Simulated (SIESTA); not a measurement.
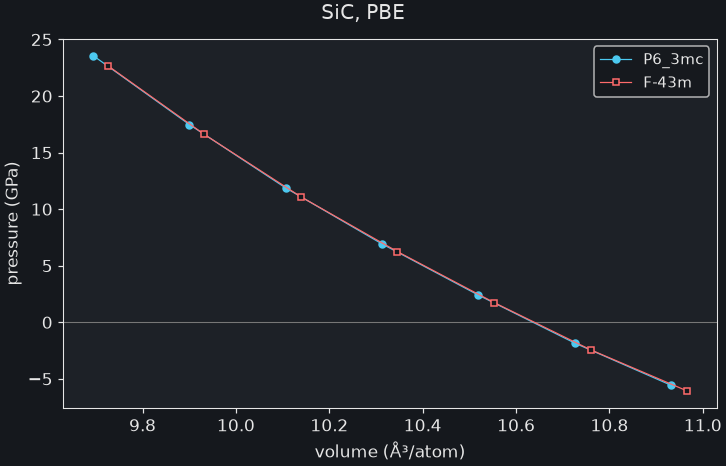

Calculation (SIESTA 5.4.2): DFT in numerical atomic orbitals with pseudopotentials, no spin polarisation; energies at scaled volumes of the given cell, shape and fractions fixed, counted from the fit's minimum, third-order Birch-Murnaghan fit. Level: PBE.

occupations Fermi–Dirac; smearing width 0.05 eV; potentials PseudoDojo 0.4 standard, converted to PSML, two zetas on semicore shells.

Pressure against volume, with one curve for each structure, for SiC.

Settings that differ: P6_3mc: k mesh 10×10×3; F-43m: k mesh 10×10×10.

The fitted equilibrium volumes, smallest first, are P6_3mc 10.633, F-43m 10.636 Å³/atom. The fitted bulk moduli, smallest first, are F-43m 212.2, P6_3mc 212.6 GPa. For P6_3mc, the pressure falls from 23.57 GPa at volume 9.69 Å³/atom to −5.57 GPa at 10.93 Å³/atom, and changes sign near 10.64 Å³/atom. For F-43m, the pressure falls from 22.69 GPa at volume 9.73 Å³/atom to −6.08 GPa at 10.97 Å³/atom, and changes sign near 10.64 Å³/atom.

Keep in mind: mulliken charges mean little with such far-reaching orbitals; the atomic fractions, and in a volume scan the shape, are frozen while scaling, which makes layered, chain and framework solids too stiff.

Cost: of two timed runs behind this (PBE equation of state; inputs of 2 to 8 atoms), the shorter needed 3.3 min of wall time and the longer 16 min, on one thread of AMD EPYC 9R45 (Zen 5) or Arm Neoverse V2. The hosts were shared with other jobs, which can slow a run.
